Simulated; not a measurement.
**Ge$_{6}$H (slab): density, localisation and related maps**

```
Ge H
1.0
     4.01337    0.00000    0.00000
     0.00000    4.01337    0.00000
     0.00000    0.00000   26.09470
Ge H
6 1
Direct
  0.00000 0.50000 0.32574
  0.00000 0.00000 0.38011
  0.50000 0.00000 0.43449
  0.50000 0.50000 0.48842
  0.00000 0.50000 0.54472
  0.00000 0.00000 0.59436
  0.00000 0.00000 0.65364
```

Computed without spin polarisation.

These are results of DFT PBEsol, scalar-relativistic, plane waves, PAW, not measurements.

Core electrons are frozen (PAW), and the valence fields are smoothed inside the atomic spheres.

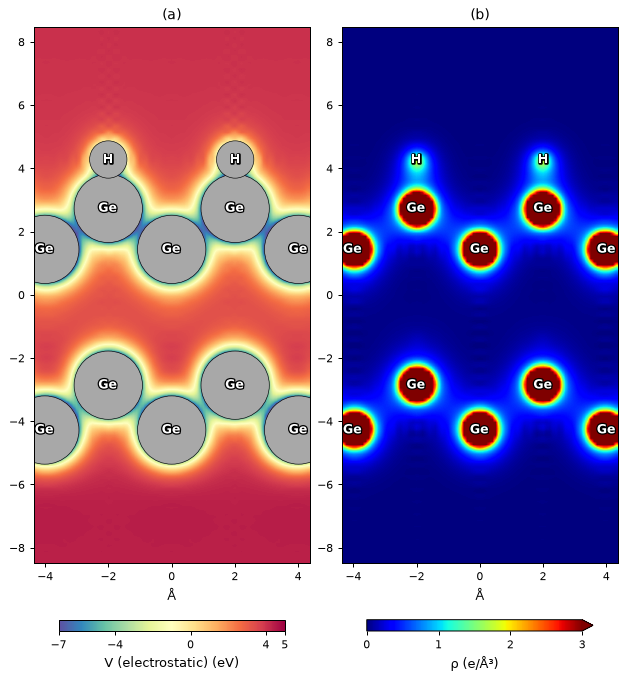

Figure 1. (a) electrostatic potential (local pseudopotential plus Hartree) felt by an electron; (b) valence charge density (pseudo) on the (100) plane of the calculation cell, a cut from vacuum to vacuum. Grey discs cover the atomic cores in the potential map.

### What does the map show?

- The plane passes through Ge and H nuclei.
- Ge–H (1.55 Å): the density is about 1.1 e/Å³ at the midpoint.
- Ge–Ge (2.39 Å): the density is about 0.55 e/Å³ at the midpoint.
- Ge–Ge (2.46 Å): ρ at the midpoint is about 0.49 e/Å³.
- The density dies away to nearly zero in the vacuum.
- Outside the cores the potential energy rises away from the atoms and is highest in the vacuum; its zero is arbitrary.

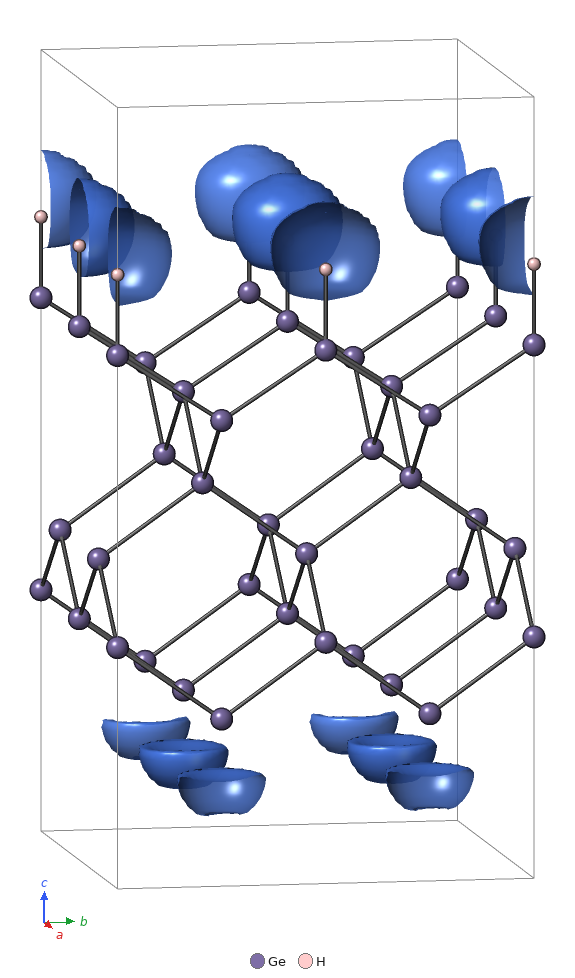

Figure 2. Isosurface of the electron localisation function at 0.8 (blue), seen slightly off an axis. Core shells and regions of very low density are left out. Sticks mark near contacts.

### What do the ELF domains correspond to?

The surface consists of one region around a hydrogen nucleus and one lobe on Ge, pointing away from the bonds (lone pairs), counted in one cell of 7 atoms. Counts are for one cell; the picture repeats the cell along the surface.


Ge–H (1.55 Å): the ELF climbs to about 1 towards the hydrogen. Ge–Ge (2.39 Å): the ELF peaks at about 0.75 between the atoms.

### Does the calculation give a band gap?

It has no gap at the Fermi level at this level of theory.

Cost: the PBEsol relaxation behind this (7 atoms in its input) took 51 s of wall time on 2 threads of Intel Xeon Platinum 8375C (Ice Lake), with a peak memory of 0.77 GiB. Command: `dft run input.yaml --threads 2 --pin off --max-ram 5120MiB --backend cpu --events-out ev --progress --plain --runs-dir out`. The host was shared, and the program was a development build.
